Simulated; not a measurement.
# Band-structure calculation of NaCuO$_{2}$ (part 2 of 2)

Continued. System: NaCuO$_{2}$ (P-1, 4 atoms in the cell). Method: DFT, HSE06, plane waves, PAW, no spin polarisation; cutoff 420 eV, 8×8×4 k-mesh, fixed occupations. The structure derives from a Materials Project entry. The geometry comes from this level: r2SCAN (a point of a series of strains). It belongs to a series of runs on one base structure; here: shear_xy strain +5.1%.

Geometry of the input (Å; fractional positions):
```
3.1601  -1.2831  -0.0070
3.2297  1.4461  -0.0070
-3.0976  -0.0790  5.2277
Na -0.0000  -0.0000  0.5000
Cu 0.0000  0.0000  0.0000
O  0.5658  0.5716  0.2271
O  0.4342  0.4284  0.7729
```

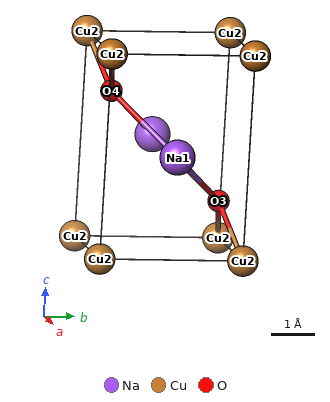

*The structure (ball-and-stick view of the cell of the calculation, set on other vectors, seen slightly off an axis; atoms are numbered from 1 in the order of the input). An atom can appear more than once, as a periodic image.*

```
hybrid outer 3: dexx = +4.384e-9 eV, tail = 2.82e-9 eV, Δε = 2.57e-4 eV (about 7.00e-5 eV left of the loop's levels), ΔF = 6.89e-5 eV/Å (tail 3.83e-4)
the search or the solves at the SCF's close seem to have found levels that the self-consistency loop had missed (the run counts 1). By its estimate they hold under 1e-12 electrons; where the run keeps them, the occupations were computed again with them
NSCF: frozen V_eff on 11 k-points
hybrid SCF converged: 3 outer / 17 inner (+5 warm-up), last move |dexx| = 4.38e-9 eV, tail = 2.82e-9 eV
Stability not checked: this state was not tested for a lower state beside it, because the functional holds exact exchange (a hybrid, or Hartree-Fock), whose exchange loop this test does not read (fock_operator; see scf.lower_state_search)
Free energy (F): -9243.868635 eV
Frozen-core exchange: fock
Harris-Foulkes:  -9243.868635 eV  (|F-HF|=7.69e-10)
Internal energy: -9243.868635 eV  (E = F + TS)
E sigma→0 (E₀):  -9243.868635 eV
Fermi energy:    5.340951 eV
--- Per-component energies (eV) ---
  E_band       = -846.442468
  E_kinetic    = 769.514467
  E_local      = -7294.310926  (includes V_loc(G=0)·N_el)
  E_nonlocal   = 590.023794
  E_hartree    = 3055.435909
  E_xc         = -222.290777
  E_vxc        = -282.415253  (∫ρ·V_xc dr)
  E_exx        = -189.745352  (= α·E_x^exact, valence–valence)
  E_paw        = -2094.329282  (= ΣΔE_a)
  E_vpaw       = -360.639979  (= ΣTr[D̂ρ^β])
  E_aug_tail   = 0.004993  (compensation charges beyond the density's cutoff)
  E_ewald      = -3857.858965
  E_core_change = -0.312498  (= ΣΔE_core)
  E_smearing   = -0.000000  (= −TS)
  E_closure    = 0.000001  (closes the sum)
  Σ components = -9243.868635   (vs F -9243.868635, Δ=0.00e0)
--- Forces (eV/Å), atoms counted from 1 ---
  atom   1  Na     0.00000000     0.00000000     0.00000000
  atom   2  Cu     0.00000000     0.00000000     0.00000000
  atom   3  O      0.04768855     0.00592287    -0.30152891
  atom   4  O     -0.04768855    -0.00592287     0.30152891
  max |Σ_I F_I| component: 0.00e0 eV/Å
--- Stress (GPa, compression-positive) ---
        1.381202      -1.338626       0.338314
       -1.338626      -2.011575       1.004238
        0.338307       1.004241      -0.185753
  P = ⅓ Tr σ = -0.2720 GPa (-2.720 kbar)
--- Band table (eV; the first three rows and the last of 132) ---
  k-point 0: bands = ["-113.1646", "-69.2268", "-69.2109", "-68.1631", "-47.4026", "-17.6435", "-17.5220", "-17.4757", "-14.0719", "-12.5046", "-1.2778", "0.2536", "0.9629", "1.6818", "1.8519", "2.9809", "3.7758", "4.5715", "5.0330", "5.2477", "9.3093", "11.4815", "15.7259", "17.7788", "22.0407"]
  k-point 1: bands = ["-113.1646", "-69.2268", "-69.2109", "-68.1631", "-47.4026", "-17.6528", "-17.5220", "-17.4757", "-13.9617", "-12.6382", "-1.0842", "0.2656", "0.9759", "1.7150", "1.8523", "3.0549", "3.7414", "4.4677", "4.5281", "5.3089", "9.3650", "12.0786", "14.9212", "18.5631", "21.4146"]
  k-point 2: bands = ["-113.1646", "-69.2269", "-69.2109", "-68.1631", "-47.4026", "-17.6619", "-17.5220", "-17.4757", "-13.8259", "-12.7971", "-0.8777", "0.2777", "0.9910", "1.7618", "1.8530", "3.3674", "3.4683", "3.9401", "4.4788", "5.3410", "9.4197", "12.9557", "13.9883", "19.1276", "21.9760"]
  k-point 131: bands = ["-113.1645", "-69.2270", "-69.2109", "-68.1645", "-47.3985", "-17.6883", "-17.5695", "-17.4813", "-13.7021", "-12.4983", "-1.0932", "0.2300", "0.5677", "1.4010", "1.9362", "2.0075", "3.7681", "4.4258", "4.6798", "4.8377", "9.2880", "14.2140", "16.2253", "16.8809", "20.5692"]
```

File bands.tsv
```
# k_distance	band_0	band_1	band_2	band_3	band_4	band_5	band_6	band_7	band_8	band_9	band_10	band_11	band_12	band_13	band_14	band_15	band_16	band_17	band_18	band_19	band_20	band_21	band_22	band_23	band_24
# fermi_ev = 5.340951
# lock_threshold_ev = 1e-6
# [0, 0, 0] at k_distance = 0.000000
# [-0.3117822098, 0.3117822098, 0] at k_distance = 1.436976
# [-0.6882177902, -0.3117822098, 0] at k_distance = 2.693490
# [-0.5, -0.5, 0] at k_distance = 3.560969
# [-0.5, -0.5, 0.5] at k_distance = 4.162709
# [-0.7214587972, -0.2785412028, 0.5] at k_distance = 5.183392
# [-0.2785412028, 0.2785412028, 0.5] at k_distance = 6.347222
# [0, 0, 0.5] at k_distance = 7.630993
# [-0.5, 0, 0.5] at k_distance = 8.939975
# [-0.1671247217, 0.1671247217, 0.5] at k_distance = 9.642123
# [-0.127604, 0.148437, 0.489583] at k_distance = 9.778850
# levels_relative_to = fermi_ev
# free_energy_ev = -9243.868635
# largest_residual_norms_ev = 3.617e-5 7.226e-5 6.785e-5 6.433e-5 1.193e-4 5.081e-4 4.220e-4 4.453e-4 3.193e-4 2.235e-4 2.297e-3 9.302e-4 2.289e-3 2.208e-3 3.688e-3 2.657e-3 2.265e-3 1.791e-3 1.709e-3 1.007e-3 1.013e-3 1.016e-3 1.174e-3 1.240e-3 1.037e-3
0.000000	-118.505512	-74.567775	-74.551854	-73.504064	-52.743572	-22.984479	-22.862912	-22.816628	-19.412805	-17.845533	-6.618734	-5.087381	-4.378059	-3.659155	-3.489002	-2.360051	-1.565146	-0.769466	-0.307963	-0.093287	3.968341	6.140541	10.384938	12.437810	16.699736
1.436976	-118.503684	-74.592867	-74.549577	-73.502932	-52.712758	-23.115232	-22.903882	-22.875218	-18.255005	-17.835662	-5.747901	-4.927268	-4.629714	-4.384274	-3.902408	-2.360922	-2.209554	-2.070897	-0.976921	-0.864305	3.041770	9.555092	12.427021	13.130310	14.244702
2.693490	-118.503684	-74.592867	-74.549577	-73.502932	-52.712758	-23.115232	-22.903882	-22.875218	-18.255005	-17.835662	-5.747901	-4.927268	-4.629714	-4.384274	-3.902408	-2.360922	-2.209554	-2.070897	-0.976921	-0.864305	3.041770	9.555092	12.427021	13.130310	14.244702
3.560969	-118.505450	-74.567954	-74.551850	-73.505427	-52.739417	-23.016103	-22.910952	-22.822304	-19.078267	-17.837109	-6.288702	-5.097573	-4.823617	-3.751630	-3.404479	-3.268411	-1.599228	-1.162768	-0.968773	-0.494762	4.022107	8.810532	11.564798	12.600616	12.603178
4.162709	-118.505449	-74.567941	-74.551869	-73.505432	-52.739416	-23.029215	-22.910411	-22.822286	-19.043099	-17.839272	-6.434126	-5.110907	-4.773212	-3.939996	-3.404733	-3.333453	-1.572839	-0.915145	-0.661177	-0.503223	3.947026	8.873082	10.884326	11.539961	15.228222
5.183392	-118.503456	-74.596245	-74.549096	-73.502530	-52.709523	-23.152121	-22.883043	-22.873915	-18.179700	-17.810578	-5.973424	-4.984995	-3.944662	-3.904108	-3.724224	-3.294220	-2.852523	-2.240803	-0.906580	-0.533679	3.430667	9.689184	11.992507	13.435617	13.739901
6.347222	-118.503456	-74.596245	-74.549096	-73.502530	-52.709523	-23.152121	-22.883043	-22.873915	-18.179700	-17.810578	-5.973424	-4.984995	-3.944662	-3.904108	-3.724224	-3.294220	-2.852523	-2.240803	-0.906580	-0.533679	3.430667	9.689184	11.992507	13.435617	13.739901
7.630993	-118.505542	-74.567803	-74.551855	-73.504066	-52.743559	-23.002875	-22.862972	-22.816688	-19.166848	-18.138033	-6.218700	-5.063227	-4.349931	-3.579112	-3.487977	-1.973554	-1.872679	-1.400819	-0.862136	0.000000	4.078794	7.614790	8.647364	13.786672	16.635046
8.939975	-118.503384	-74.597243	-74.548964	-73.502554	-52.708367	-23.164972	-22.876278	-22.870780	-18.169113	-17.792250	-6.048511	-5.008493	-3.748796	-3.666594	-3.615494	-3.612944	-3.020969	-2.140285	-1.079697	-0.214500	3.373009	8.876335	12.328519	12.653594	14.037792
9.642123	-118.503938	-74.589623	-74.550031	-73.502588	-52.717975	-23.080459	-22.914035	-22.851016	-18.452569	-17.934884	-5.443776	-5.014265	-4.585189	-4.567619	-3.813595	-2.731322	-1.787394	-1.711506	-0.539245	-0.370254	2.651200	9.652308	10.691432	13.009767	15.228356
9.778850	-118.504308	-74.584445	-74.550689	-73.502893	-52.723894	-23.022083	-22.934455	-22.851314	-18.631030	-17.984256	-5.387853	-5.174840	-4.539754	-4.391645	-3.942805	-2.707793	-1.503187	-1.274303	-0.588335	-0.383210	2.513148	9.163014	10.335746	13.810762	15.165040
```

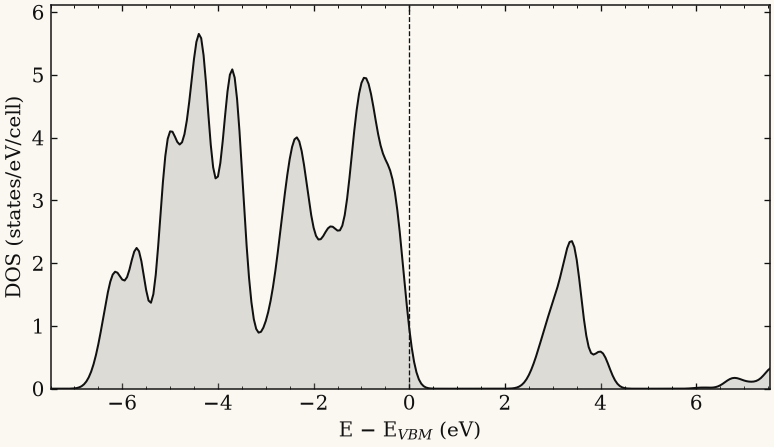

*Density of states (the curve is built from the levels of the k mesh with Gaussians 0.4 eV wide, which also blur the band edges), with energies from the valence-band top.*

There is a gap of 2.54 eV on the k-point mesh. Small ripples come from the finite k-point mesh.

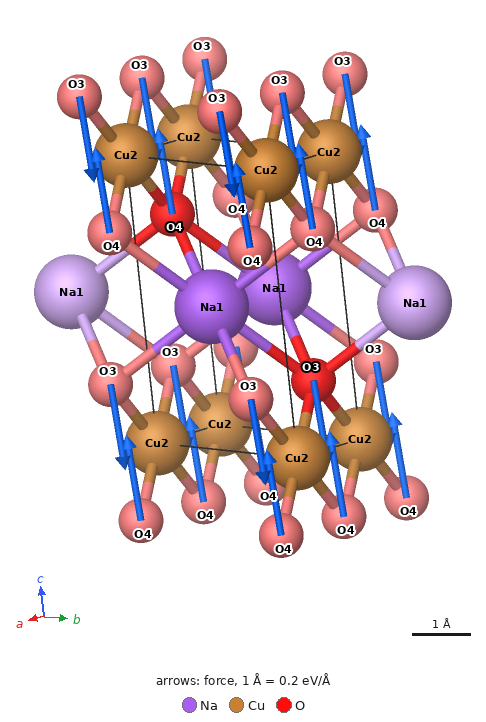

*Forces on the atoms as blue arrows (ball-and-stick view of the cell of the calculation, set on other vectors, seen slightly off an axis; neighbours outside the cell are drawn fainter; atoms are numbered from 1 in the order of the input).*

The largest act on O3, O4 (0.31 eV/Å). The geometry is not a stationary point of this energy.

Key numbers

- outcome: converged
- space group (tolerance 0.01 Å): P-1 (2)
- electrons treated: 40
- free energy: −9243.8686 eV
- Fermi energy: 5.341 eV
- gap on the k-point mesh: 2.54 eV
- pressure: −0.27 GPa
- largest force (length of the vector): 0.305 eV/Å
- hardware: 4 threads of Arm Neoverse V2, 24 GiB of memory available, shared host
- wall time: 1.9 min (CPU time 6.3 min)
- peak memory: 3 GiB

Warnings of the run: the exchange loop's threshold is looser than advised for the stress; the SCF threshold is looser than advised for the printed stress.
